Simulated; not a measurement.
Run report: Si13O24, geometry relaxation (part 1 of 3)

The run: geometry relaxation of Si13O24 (defect cell, 37 atoms in the cell). Method and program: DFT PBE, scalar-relativistic, plane waves, PAW, PAW set soft_1, no spin polarisation.

The structure derives from an entry of the Crystallography Open Database. It belongs to a series of runs on one base structure; here: end point B relaxed. Figures and captions count atoms from 1; the log counts them from 0 in places.

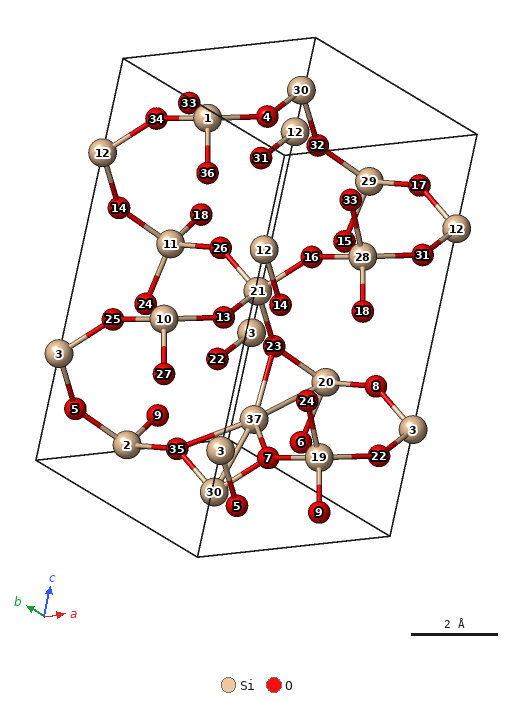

**Figure 1.** The input geometry (ball-and-stick view of the cell of the calculation, seen at an oblique angle; atoms are numbered from 1 in the order of the input). An atom can appear more than once, as a periodic image.

## Summary

```csv
quantity,value
outcome,converged
electrons treated,196
free energy,−21919.2936 eV
Fermi energy,7.021 eV
gap on the k-point mesh,1.93 eV
final volume,450.97 Å³
largest force (length of the vector) at the end,0.027 eV/Å
hardware,"2 threads of Arm Neoverse V1, 24 GiB of memory available, shared host"
wall time,2.7 min (CPU time 5.3 min)
peak memory,0.98 GiB
```

The mesh needn't hold the band edges, so the true gap of this method can differ. The k-point mesh may be coarse for a cell of this size, so the results may not be converged.

## Input
```yaml
crystal:
  lattice:
    - [-2.455, 4.252185, 5.4]
    - [4.91, 0.0, 5.4]
    - [4.91, 8.504369, 0.0]
  atoms:
    - { symbol: Si, position: [0.09883336, 0.56783331, 0.95058337] }
    - { symbol: Si, position: [0.40116666, 0.93216667, 0.03391666] }
    - { symbol: Si, position: [1.0e-08, -1.0e-08, 0.26550001] }
    - { symbol: O, position: [0.31933327, 0.46933323, 0.96683341] }
    - { symbol: O, position: [0.18066675, 0.03066675, 0.11116663] }
    - { symbol: O, position: [0.92916657, 0.52616659, 0.11041669] }
    - { symbol: O, position: [0.56550008, 0.31250009, 0.14224995] }
    - { symbol: O, position: [0.93449991, 0.18749992, 0.33125003] }
    - { symbol: O, position: [0.57083341, 0.97383342, 0.08808328] }
    - { symbol: Si, position: [0.09883334, 0.56783332, 0.45058335] }
    - { symbol: Si, position: [0.40116667, 0.93216666, 0.53391668] }
    - { symbol: Si, position: [2.0e-08, -2.0e-08, 0.76550003] }
    - { symbol: O, position: [0.31933326, 0.46933324, 0.46683339] }
    - { symbol: O, position: [0.18066676, 0.03066674, 0.61116665] }
    - { symbol: O, position: [0.92916659, 0.52616658, 0.61041671] }
    - { symbol: O, position: [0.56550009, 0.31250007, 0.64224997] }
    - { symbol: O, position: [0.93449992, 0.18749991, 0.83125005] }
    - { symbol: O, position: [0.57083342, 0.97383341, 0.5880833] }
    - { symbol: Si, position: [0.59883333, 0.06783334, 0.20058333] }
    - { symbol: Si, position: [0.90116666, 0.43216667, 0.28391666] }
    - { symbol: Si, position: [0.50000001, 0.49999999, 0.51550001] }
    - { symbol: O, position: [0.81933324, 0.96933326, 0.21683336] }
    - { symbol: O, position: [0.68066675, 0.53066675, 0.36116662] }
    - { symbol: O, position: [0.42916659, 0.02616658, 0.36041671] }
    - { symbol: O, position: [0.06550009, 0.81250007, 0.39224997] }
    - { symbol: O, position: [0.43449993, 0.68749991, 0.58125006] }
    - { symbol: O, position: [0.07083342, 0.47383341, 0.3380833] }
    - { symbol: Si, position: [0.59883334, 0.06783332, 0.70058335] }
    - { symbol: Si, position: [0.90116667, 0.43216666, 0.78391668] }
    - { symbol: Si, position: [0.49999999, 0.50000001, 0.01549999] }
    - { symbol: O, position: [0.81933326, 0.96933324, 0.71683339] }
    - { symbol: O, position: [0.68066676, 0.53066674, 0.86116664] }
    - { symbol: O, position: [0.4291666, 0.02616657, 0.86041673] }
    - { symbol: O, position: [0.06550011, 0.81250006, 0.89224999] }
    - { symbol: O, position: [0.43449991, 0.68749992, 0.08125003] }
    - { symbol: O, position: [0.07083344, 0.47383339, 0.83808332] }
    - { symbol: Si, position: [0.63511438, 0.50744386, 0.18723512] }
basis:
  ecutwfc: 420.0
kpoints:
  mp_grid: { grid: [2, 2, 1] }
hamiltonian:
  xc: pbe
  pseudopotentials: { kind: paw, paw: { folder: soft_1 } }
scf:
  occupations: { method: fermi_dirac, width: 0.05 }
  lower_state_search: "off"
relax:
  f_tol: 0.03
  max_steps: 60
  adjacent_minimum: "off"
output:
  write_density: true
  write_potential: true
  elf: true
  volumetric_format: npy
```

Launch command:
```bash
dft run input.yaml --threads 2 --pin off --max-ram 5120MiB --backend cpu --events-out ev --progress --plain --runs-dir out
```

## Output
```
Engine: dft, aarch64-unknown-linux-gnu
Pseudopotentials: kind: paw
Pseudopotential: Si, paw, valence charge 4, recommended cutoff 420 eV (normal), [file]
Pseudopotential: O, paw, valence charge 6, recommended cutoff 420 eV (normal), [file]
Functional definition: PBE
  parameter kappa = 0.804
  parameter beta = 0.06672455060314922
  exchange = pbe_x(kappa = kappa, mu = beta*pi^2/3)
  correlation = pbe_c(beta = beta)
Crystal: 37 atoms, lattice volume = 450.970 Å³
Basis set: ecut = 420 eV, 8847 PW (Γ), exchange–correlation on 100×100×144 points (8 copies of the dense FFT grid, shifted against one another)
Bands: 135, of which v1, the nominal top of the filled ones, is band 98 counted from 1 (97 counted from 0)
Symmetry: 1 space group operations
Space group: P1 (ITA 1), of the structure as read, at distance tolerance 7.7e-5 Å
k-points: 4
Non-local potential: Si, projectors of the file, l = 0: 2, l = 1: 2, l = 2: 1
Non-local potential: O, projectors of the file, l = 0: 2, l = 1: 2, l = 2: 1
PAW form: soft (Blöchl's): semilocal exchange-correlation on the pseudo side does not see the compensation charge
PAW one-centre angular grid: Si, 110 points (default); XC on 64 Gauss nodes
PAW one-centre angular grid: O, 110 points (default); XC on 64 Gauss nodes
Initial density: superposition of atomic densities (chi_scale 0.1, normalization cell, long waves kept (reshape's long-wave potential 0.31 eV rms))
Initial wavefunctions: pseudopotential atomic-orbital guess
Functional: x = pbe(κ = 0.804, μ = 0.2195149727645171), c = pbe(β = 0.06672455060314922)
SCF iter   1: F=—  HF=-21931.630376 eV  |F-HF|=—  |Δ(HF+E_count)|=         —  Δρ=1.34e-1  dr2=7.47e1  ethr=3.10e-3  ⟨swp⟩=7.0  Hψ=2642  notcnv=0  defer=17
preconditioner: auto → Resta (q_TF=auto, 2.375 Å⁻¹)  ε∞=3.2  [insulator: Δε(μ)=0.505 eV  Ē_g=14.183 eV  σ=0.050 eV  W_gap=0.99  n_scr=102 (ndim 8)  ℏωp=21.3 eV  f_vac=0.002  D(μ)=0.37/eV (n_scr^D=0)  ε∞_Penn≈3.2]
SCF iter   2: F=—  HF=-21911.271223 eV  |F-HF|=—  |Δ(HF+E_count)|=    2.04e1  Δρ=4.31e-2  dr2=5.02e0  ethr=3.10e-3  ⟨swp⟩=4.2  Hψ=1364  notcnv=0  defer=121
preconditioner: auto → Kerker (q_TF=auto, 2.375 Å⁻¹)  [metal: Δε(μ)=0.048 eV  Ē_g=13.121 eV  σ=0.050 eV  W_gap=0.23  n_scr=102 (ndim 8)  ℏωp=21.3 eV  f_vac=0.006  D(μ)=15.96/eV (n_scr^D=116)]
SCF iter   3: F=—  HF=-21910.807836 eV  |F-HF|=—  |Δ(HF+E_count)|=   4.63e-1  Δρ=2.27e-2  dr2=1.87e0  ethr=2.56e-3  ⟨swp⟩=2.0  Hψ=446  notcnv=0  defer=121
SCF iter   4: F=—  HF=-21910.749627 eV  |F-HF|=—  |Δ(HF+E_count)|=   5.82e-2  Δρ=9.49e-3  dr2=6.18e-1  ethr=9.56e-4  ⟨swp⟩=3.2  Hψ=681  notcnv=0  defer=117
SCF iter   5: F=—  HF=-21910.708891 eV  |F-HF|=—  |Δ(HF+E_count)|=   4.07e-2  Δρ=2.79e-3  dr2=6.62e-2  ethr=3.15e-4  ⟨swp⟩=2.0  Hψ=459  notcnv=0  defer=117
SCF iter   6: F=—  HF=-21910.738836 eV  |F-HF|=—  |Δ(HF+E_count)|=   2.99e-2  Δρ=1.70e-3  dr2=3.15e-2  ethr=3.38e-5  ⟨swp⟩=2.2  Hψ=735  notcnv=0  defer=117
SCF iter   7: F=—  HF=-21910.738747 eV  |F-HF|=—  |Δ(HF+E_count)|=   8.86e-5  Δρ=7.71e-4  dr2=1.19e-2  ethr=1.61e-5  ⟨swp⟩=3.0  Hψ=735  notcnv=0  defer=117
SCF iter   8: F=—  HF=-21910.738028 eV  |F-HF|=—  |Δ(HF+E_count)|=   7.19e-4  Δρ=4.88e-4  dr2=3.94e-3  ethr=6.10e-6  ⟨swp⟩=2.0  Hψ=558  notcnv=0  defer=117
SCF iter   9: F=—  HF=-21910.737648 eV  |F-HF|=—  |Δ(HF+E_count)|=   3.80e-4  Δρ=3.12e-4  dr2=1.39e-3  ethr=2.01e-6  ⟨swp⟩=2.0  Hψ=664  notcnv=0  defer=117
SCF iter  10: F=—  HF=-21910.737557 eV  |F-HF|=—  |Δ(HF+E_count)|=   9.05e-5  Δρ=3.01e-4  dr2=6.55e-4  ethr=7.10e-7  ⟨swp⟩=2.0  Hψ=749  notcnv=0  defer=117
SCF iter  11: F=—  HF=-21910.737414 eV  |F-HF|=—  |Δ(HF+E_count)|=   1.44e-4  Δρ=1.06e-4  dr2=1.57e-4  ethr=3.34e-7  ⟨swp⟩=2.2  Hψ=724  notcnv=0  defer=117
SCF iter  12: F=—  HF=-21910.737407 eV  |F-HF|=—  |Δ(HF+E_count)|=   6.86e-6  Δρ=7.07e-5  dr2=4.37e-5  ethr=7.99e-8  ⟨swp⟩=2.0  Hψ=746  notcnv=0  defer=117
SCF iter  13: F=-21910.737391 eV  HF=-21910.737402 eV  |F-HF|=1.04e-5  |Δ(HF+E_count)|=   5.18e-6  Δρ=4.11e-5  dr2=1.91e-5  ethr=1.15e-8  ⟨swp⟩=12.0  Hψ=4903  notcnv=0
SCF 1 converged in 13 iterations: F = -21910.737391 eV  dr2 = 1.91e-5
  greatest PAW one-centre occupation: 0.877 electrons in one spin orbital (limit 2), on the O atom at site 34 (counted from 0), in its partial waves of l = 0
relax step   1: F+E_penalty+E_count = -21910.73739110 eV  Δ(F+E_penalty+E_count) = +0.000e0 eV  max|allowed force component| = 5.085e0 eV/Å  Δτ_max = 0.0000 Å  (13 SCF iters, dr2 threshold 2.25e-5 eV, accepted)
Initial density: handed on by an earlier stage of this run
Initial wavefunctions: those handed on with the density
iter 1 solved again at ethr=3.88e-4 eV; its pass at ethr=3.10e-3 eV (dr2=7.60e-1 eV) is discarded
SCF iter   1: F=—  HF=-21913.779553 eV  |F-HF|=—  |Δ(HF+E_count)|=         —  Δρ=1.58e-2  dr2=7.62e-1  ethr=3.88e-4  ⟨swp⟩=1.5  Hψ=2537  notcnv=0  defer=118
preconditioner: auto → LDOS  [insulator: Δε(μ)=0.123 eV  Ē_g=16.408 eV  σ=0.050 eV  W_gap=0.55  n_scr=102 (ndim 8)  ℏωp=24.2 eV  f_vac=0.071  D(μ)=9.47/eV (n_scr^D=60)  ε∞_Penn≈3.2  β→1.0]
SCF iter   2: F=—  HF=-21913.647679 eV  |F-HF|=—  |Δ(HF+E_count)|=   1.32e-1  Δρ=7.55e-3  dr2=1.91e-1  ethr=3.88e-4  ⟨swp⟩=3.5  Hψ=868  notcnv=0  defer=118
SCF iter   3: F=—  HF=-21913.588857 eV  |F-HF|=—  |Δ(HF+E_count)|=   5.88e-2  Δρ=2.55e-3  dr2=3.49e-2  ethr=9.76e-5  ⟨swp⟩=2.5  Hψ=822  notcnv=0  defer=119
SCF iter   4: F=—  HF=-21913.585305 eV  |F-HF|=—  |Δ(HF+E_count)|=   3.55e-3  Δρ=1.14e-3  dr2=6.97e-3  ethr=1.78e-5  ⟨swp⟩=3.0  Hψ=869  notcnv=0  defer=119
SCF iter   5: F=—  HF=-21913.584930 eV  |F-HF|=—  |Δ(HF+E_count)|=   3.75e-4  Δρ=6.53e-4  dr2=2.79e-3  ethr=3.55e-6  ⟨swp⟩=2.0  Hψ=431  notcnv=0  defer=119
SCF iter   6: F=—  HF=-21913.584891 eV  |F-HF|=—  |Δ(HF+E_count)|=   3.96e-5  Δρ=4.86e-4  dr2=1.38e-3  ethr=1.42e-6  ⟨swp⟩=2.5  Hψ=727  notcnv=0  defer=119
SCF iter   7: F=—  HF=-21913.584722 eV  |F-HF|=—  |Δ(HF+E_count)|=   1.68e-4  Δρ=2.26e-4  dr2=4.23e-4  ethr=7.02e-7  ⟨swp⟩=2.8  Hψ=737  notcnv=0  defer=119
SCF iter   8: F=—  HF=-21913.584665 eV  |F-HF|=—  |Δ(HF+E_count)|=   5.72e-5  Δρ=1.26e-4  dr2=1.26e-4  ethr=2.16e-7  ⟨swp⟩=2.0  Hψ=432  notcnv=0  defer=119
SCF iter   9: F=-21913.584637 eV  HF=-21913.584671 eV  |F-HF|=3.40e-5  |Δ(HF+E_count)|=   5.77e-6  Δρ=7.98e-5  dr2=5.41e-5  ethr=5.10e-8  ⟨swp⟩=10.2  Hψ=4377  notcnv=0
SCF 2 converged in 9 iterations: F = -21913.584637 eV  dr2 = 5.41e-5
  greatest PAW one-centre occupation: 0.872 electrons in one spin orbital (limit 2), on the O atom at site 34 (counted from 0), in its partial waves of l = 0
relax step   2: F+E_penalty+E_count = -21913.58463695 eV  Δ(F+E_penalty+E_count) = -2.847e0 eV  max|allowed force component| = 3.407e0 eV/Å  Δτ_max = 0.1467 Å  (9 SCF iters, dr2 threshold 1.00e-4 eV, accepted)
iter 1 solved again at ethr=4.67e-4 eV; its pass at ethr=3.10e-3 eV (dr2=9.16e-1 eV) is discarded
SCF iter   1: F=—  HF=-21916.242554 eV  |F-HF|=—  |Δ(HF+E_count)|=         —  Δρ=1.61e-2  dr2=9.22e-1  ethr=4.67e-4  ⟨swp⟩=1.5  Hψ=2448  notcnv=0  defer=117
[...]
preconditioner: auto → Resta (q_TF=auto, 2.375 Å⁻¹)  ε∞=3.2  [insulator: Δε(μ)=0.488 eV  Ē_g=16.629 eV  σ=0.050 eV  W_gap=0.98  n_scr=102 (ndim 8)  ℏωp=24.5 eV  f_vac=0.067  D(μ)=0.35/eV (n_scr^D=0)  ε∞_Penn≈3.2]
  greatest PAW one-centre occupation: 0.868 electrons in one spin orbital (limit 2), on the O atom at site 34 (counted from 0), in its partial waves of l = 0
relax step   3: F+E_penalty+E_count = -21915.97814081 eV  Δ(F+E_penalty+E_count) = -2.394e0 eV  max|allowed force component| = 2.351e0 eV/Å  Δτ_max = 0.1940 Å  (7 SCF iters, dr2 threshold 1.00e-4 eV, accepted)
preconditioner: auto → Resta (q_TF=auto, 2.375 Å⁻¹)  ε∞=3.2  [insulator: Δε(μ)=0.960 eV  Ē_g=16.519 eV  σ=0.050 eV  W_gap=1.00  n_scr=102 (ndim 8)  ℏωp=24.5 eV  f_vac=0.067  D(μ)=0.00/eV (n_scr^D=0)  ε∞_Penn≈3.2]
  greatest PAW one-centre occupation: 0.865 electrons in one spin orbital (limit 2), on the O atom at site 34 (counted from 0), in its partial waves of l = 0
relax step   4: F+E_penalty+E_count = -21917.33323218 eV  Δ(F+E_penalty+E_count) = -1.355e0 eV  max|allowed force component| = 1.586e0 eV/Å  Δτ_max = 0.1967 Å  (6 SCF iters, dr2 threshold 1.00e-4 eV, accepted)
preconditioner: auto → Resta (q_TF=auto, 2.375 Å⁻¹)  ε∞=3.2  [insulator: Δε(μ)=1.475 eV  Ē_g=16.376 eV  σ=0.050 eV  W_gap=1.00  n_scr=102 (ndim 8)  ℏωp=24.5 eV  f_vac=0.068  D(μ)=0.00/eV (n_scr^D=0)  ε∞_Penn≈3.2]
  greatest PAW one-centre occupation: 0.866 electrons in one spin orbital (limit 2), on the O atom at site 34 (counted from 0), in its partial waves of l = 0
relax step   5: F+E_penalty+E_count = -21918.02226350 eV  Δ(F+E_penalty+E_count) = -6.890e-1 eV  max|allowed force component| = 9.688e-1 eV/Å  Δτ_max = 0.2000 Å  (7 SCF iters, dr2 threshold 1.00e-4 eV, accepted)
preconditioner: auto → Resta (q_TF=auto, 2.375 Å⁻¹)  ε∞=3.3  [insulator: Δε(μ)=1.980 eV  Ē_g=16.305 eV  σ=0.050 eV  W_gap=1.00  n_scr=102 (ndim 8)  ℏωp=24.5 eV  f_vac=0.073  D(μ)=0.00/eV (n_scr^D=0)  ε∞_Penn≈3.3]
  greatest PAW one-centre occupation: 0.867 electrons in one spin orbital (limit 2), on the O atom at site 34 (counted from 0), in its partial waves of l = 0
relax step   6: F+E_penalty+E_count = -21918.34323005 eV  Δ(F+E_penalty+E_count) = -3.210e-1 eV  max|allowed force component| = 6.286e-1 eV/Å  Δτ_max = 0.2000 Å  (7 SCF iters, dr2 threshold 1.00e-4 eV, accepted)
preconditioner: auto → Resta (q_TF=auto, 2.375 Å⁻¹)  ε∞=3.2  [insulator: Δε(μ)=1.920 eV  Ē_g=16.408 eV  σ=0.050 eV  W_gap=1.00  n_scr=102 (ndim 8)  ℏωp=24.5 eV  f_vac=0.071  D(μ)=0.00/eV (n_scr^D=0)  ε∞_Penn≈3.2]
relax step   7: F+E_penalty+E_count = -21918.47893863 eV  Δ(F+E_penalty+E_count) = -1.357e-1 eV  max|allowed force component| = 5.648e-1 eV/Å  Δτ_max = 0.2000 Å  (6 SCF iters, dr2 threshold 1.00e-4 eV, accepted)
preconditioner: auto → Resta (q_TF=auto, 2.375 Å⁻¹)  ε∞=3.2  [insulator: Δε(μ)=2.321 eV  Ē_g=16.334 eV  σ=0.050 eV  W_gap=1.00  n_scr=102 (ndim 8)  ℏωp=24.5 eV  f_vac=0.072  D(μ)=0.00/eV (n_scr^D=0)  ε∞_Penn≈3.2]
relax step   8: F+E_penalty+E_count = -21918.63749839 eV  Δ(F+E_penalty+E_count) = -1.586e-1 eV  max|allowed force component| = 8.689e-1 eV/Å  Δτ_max = 0.2000 Å  (6 SCF iters, dr2 threshold 1.00e-4 eV, accepted)
preconditioner: auto → Resta (q_TF=auto, 2.375 Å⁻¹)  ε∞=3.3  [insulator: Δε(μ)=2.544 eV  Ē_g=16.274 eV  σ=0.050 eV  W_gap=1.00  n_scr=102 (ndim 8)  ℏωp=24.5 eV  f_vac=0.073  D(μ)=0.00/eV (n_scr^D=0)  ε∞_Penn≈3.3]
relax step   9: F+E_penalty+E_count = -21918.65835418 eV  Δ(F+E_penalty+E_count) = -2.086e-2 eV  max|allowed force component| = 1.043e0 eV/Å  Δτ_max = 0.1712 Å  (6 SCF iters, dr2 threshold 1.00e-4 eV, accepted)
preconditioner: auto → Resta (q_TF=auto, 2.375 Å⁻¹)  ε∞=3.2  [insulator: Δε(μ)=2.163 eV  Ē_g=16.364 eV  σ=0.050 eV  W_gap=1.00  n_scr=102 (ndim 8)  ℏωp=24.5 eV  f_vac=0.072  D(μ)=0.00/eV (n_scr^D=0)  ε∞_Penn≈3.2]
  greatest PAW one-centre occupation: 0.869 electrons in one spin orbital (limit 2), on the O atom at site 6 (counted from 0), in its partial waves of l = 0
relax step  10: F+E_penalty+E_count = -21918.94066358 eV  Δ(F+E_penalty+E_count) = -2.823e-1 eV  max|allowed force component| = 4.921e-1 eV/Å  Δτ_max = 0.2000 Å  (6 SCF iters, dr2 threshold 1.00e-4 eV, accepted)
preconditioner: auto → Resta (q_TF=auto, 2.375 Å⁻¹)  ε∞=3.2  [insulator: Δε(μ)=1.961 eV  Ē_g=16.362 eV  σ=0.050 eV  W_gap=1.00  n_scr=102 (ndim 8)  ℏωp=24.5 eV  f_vac=0.072  D(μ)=0.00/eV (n_scr^D=0)  ε∞_Penn≈3.2]
```
